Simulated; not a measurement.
System: Ge.

```
CELL_PARAMETERS angstrom
4.00312 0.00000 0.00000
-2.00156 3.46680 0.00000
0.00000 0.00000 13.15671
ATOMIC_POSITIONS crystal
Ge 0.33333 0.66667 0.15594
Ge 0.66667 0.33333 0.84406
Ge 0.66667 0.33333 0.65594
Ge 0.33333 0.66667 0.34406
Ge 0.00000 0.00000 0.09315
Ge 0.00000 0.00000 0.90685
Ge 0.00000 0.00000 0.59315
Ge 0.00000 0.00000 0.40685
```

Space group P6₃/mmc; a structure from a database of computed crystals, not necessarily the ambient phase.

Theory: Kohn-Sham DFT of a periodic cell, HSE06, built-in PAW.

**What will maps of the valence pseudo-density and electron localisation function show?**

Ge–Ge (2.48 Å): ρ is about 0.48 e/Å³ halfway; the ELF peaks at about 0.85 between the atoms (localised, covalent bonding).

**Does the calculation make it a metal, or give it a gap?**

It is gapped, with a Kohn–Sham gap of 0.59 eV on the k-point mesh, an upper bound to the gap of this method.

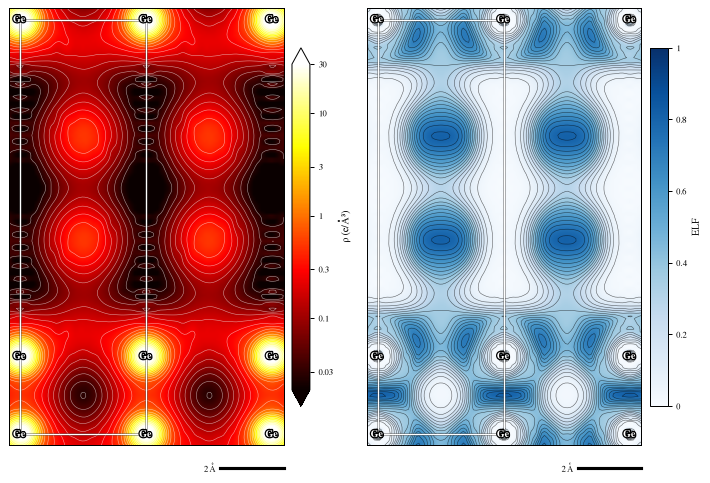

Computed valence pseudo-density and electron localisation function on the (100) plane of the conventional cell, in this order. 

Cost: the HSE06 band structure behind this (8 atoms in its input) took 4.1 min (wall time) on one NVIDIA H100 GPU, with 2 threads of AMD EPYC 7R13 (Zen 3). The host was shared, so the time is rough. The program was a development build.
